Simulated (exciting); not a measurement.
System: zincblende AlAs, space group F-43m (No. 216), 2 atoms in the primitive cell, volume scaled by a factor 1.25.

```
As Al
1.0
     0.00000    3.04896    3.04896
     3.04896    0.00000    3.04896
     3.04896    3.04896    0.00000
As Al
1 1
Direct
  0.75000 0.75000 0.75000
  0.00000 0.00000 0.00000
```

exciting sodium; BP86 with D2 dispersion, all-electron LAPW+lo, shipped species files, valence relativity iora*, spin-orbit coupling, no magnetisation, 4×4×4 k mesh, Methfessel-Paxton smearing of 0.05 eV.

What will the band structure look like? The path is Γ–X–W–K–Γ–L–U–W–L–K|U–X.

The bands leave a gap. The gap along this path is 0.30 eV and direct: both edges lie at Γ. The valence-band top at Γ is fourfold; a twofold level follows 0.27 eV lower. The direct gaps are 0.30 eV at Γ, 3.70 eV at U and 3.70 eV at K.

The k mesh is coarse (spacing up to 0.45 Å⁻¹), so the values aren't converged. LDA, GGA and most meta-GGA functionals understate gaps.

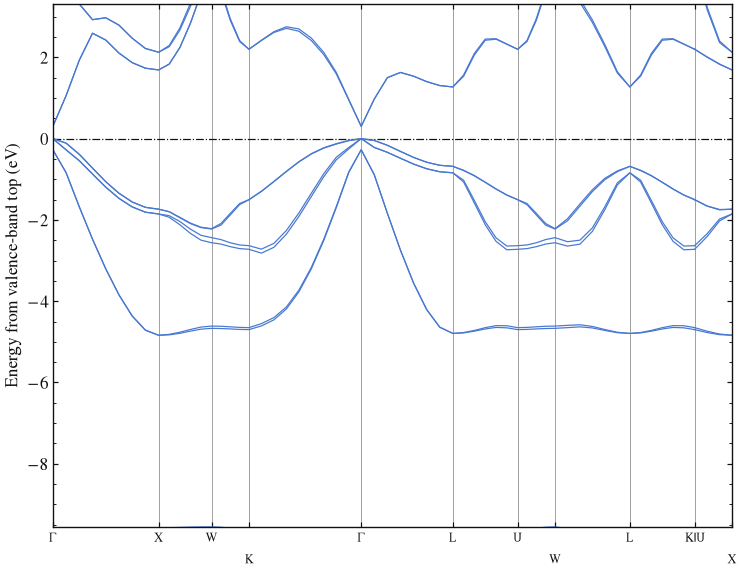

Band structure. Energies are counted from the top of the valence band. The path has few k points, so lines between them are rough.

Time and hardware: the BP86+D2 band structure with spin-orbit coupling behind this (2 atoms in its input) took 2.1 min on one thread of Arm Neoverse V1. The command was `OMP_NUM_THREADS=1 exciting_smp`. The host was shared, so the time is rough.
